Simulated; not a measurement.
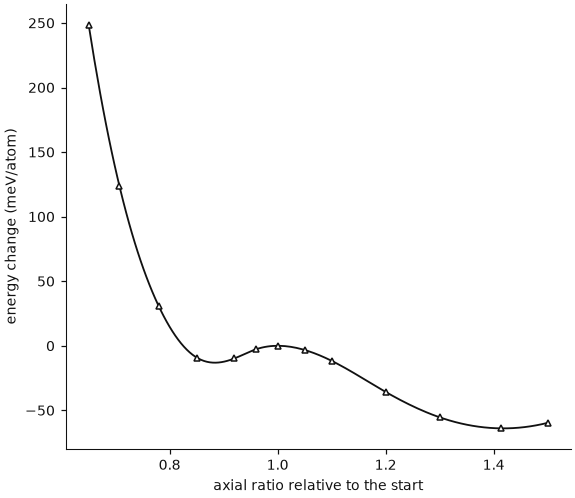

Plotted: energy change against relative axial ratio for Ti, space group Im-3m (No. 229).

Structure:
```yaml
crystal:
  lattice:
    - [-1.64100, 1.64100, 1.64100]
    - [1.64100, -1.64100, 1.64100]
    - [1.64100, 1.64100, -1.64100]
  atoms:
    - { symbol: Ti, position: [0.00000, 0.00000, 0.00000] }
```

Calculation: deformation of a crystal at fixed volume, lengths along the axis scaled against those across it, fractional coordinates fixed, by plane-wave density functional theory with PAW datasets, free energies less that of the undisturbed cell, pressure positive in compression; scalar-relativistic. Level: r2SCAN, no spin polarisation.

wave cutoff 500 eV; k mesh 22×22×22; occupations Gaussian; smearing width 0.15 eV; k shift (0, 0, 0) (mesh steps); start as given; path tetragonal; axis direction (0, 0, 1) (Cartesian unit vector).

From this curve and the settings, what does the calculation give for the pressure at the same points?

The pressure goes from −1.991 GPa at relative axial ratio 0.650 to −1.988 GPa at 1.500, not monotonically, with a low of −3.075 GPa at 0.780 and a high of −1.913 GPa at 1.414.

```tsv
axial ratio relative to the start	pressure (GPa)
0.650	-1.991
0.707	-2.851
0.780	-3.075
0.850	-2.832
0.920	-2.748
0.960	-2.772
1.000	-2.816
1.050	-2.734
1.100	-2.539
1.200	-2.209
1.300	-2.010
1.414	-1.913
1.500	-1.988
```

Caveats: reference crystal is not relaxed.

Cost: 13 of the runs behind this (r2SCAN single point) needed 7.7 to 15 s of wall time each (median 14 s), on one thread of AMD EPYC 7R43 (Zen 3). Launch command: `dft run input.yaml --threads 1 --pin off --max-ram 2560MiB --backend cpu --events-out ev --progress --plain --runs-dir out`. The hosts were shared, and the program was a development build.
